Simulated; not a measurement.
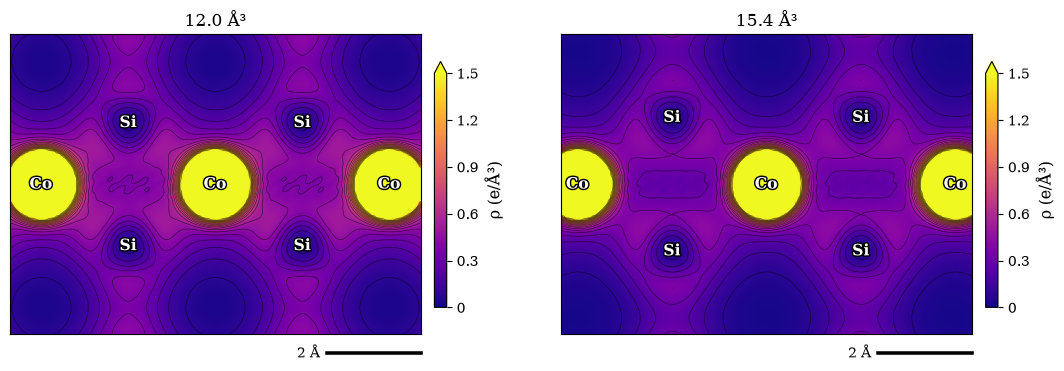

CoSi$_{2}$. The valence charge density (pseudo) of cells scaled evenly to different volumes (given per atom above each panel), on the (11̄0) plane of each (indices in the axes of the cell below), at one length scale and on one colour scale.

Computed without spin polarisation.

Computed with DFT, PBE, PAW with the program's default frozen-core files, scalar-relativistic.

In a PAW calculation such maps are meaningful between the atoms, not at the nuclei.

The largest cell:

```
Co Si
1.0
     0.00000    2.84580    2.84580
     2.84580    0.00000    2.84580
     2.84580    2.84580    0.00000
Co Si
1 2
Direct
  0.00000 0.00000 0.00000
  0.25000 0.25000 0.25000
  0.75000 0.75000 0.75000
```

| volume (Å³/atom) | Co–Si contact in the plane (Å) | ρ at its midpoint (e/Å³) | pressure (GPa) | 
| --- | --- | --- | --- |
| 12.04 | 2.272 | 0.534 | 13.2 | 
| 13.57 | 2.365 | ? | ? | 
| 15.36 | 2.465 | 0.391 | −20.0 | 

> Estimate the missing row, and compare with the calculation.

Over the known rows ln ρ falls by 1.61 per Å of Co–Si distance (the line through the two), which gives 0.460 e/Å³ at 2.365 Å; the calculation gives 0.459 e/Å³. For the pressure, a straight line in volume between the neighbouring rows gives −2.1 GPa; the calculation gives −8.9, lower because pressure rises ever faster on compression.

Run times: 3 timed runs behind this (inputs of 3 atoms) took 1.8 to 1.9 s of wall time each, on 2 threads of Arm Neoverse V1. Launch command: `dft run input.yaml --threads 2 --pin off --max-ram 6144MiB --backend cpu --events-out ev --progress --plain --runs-dir out`. The hosts were shared, so the times are rough. The program was a development build.
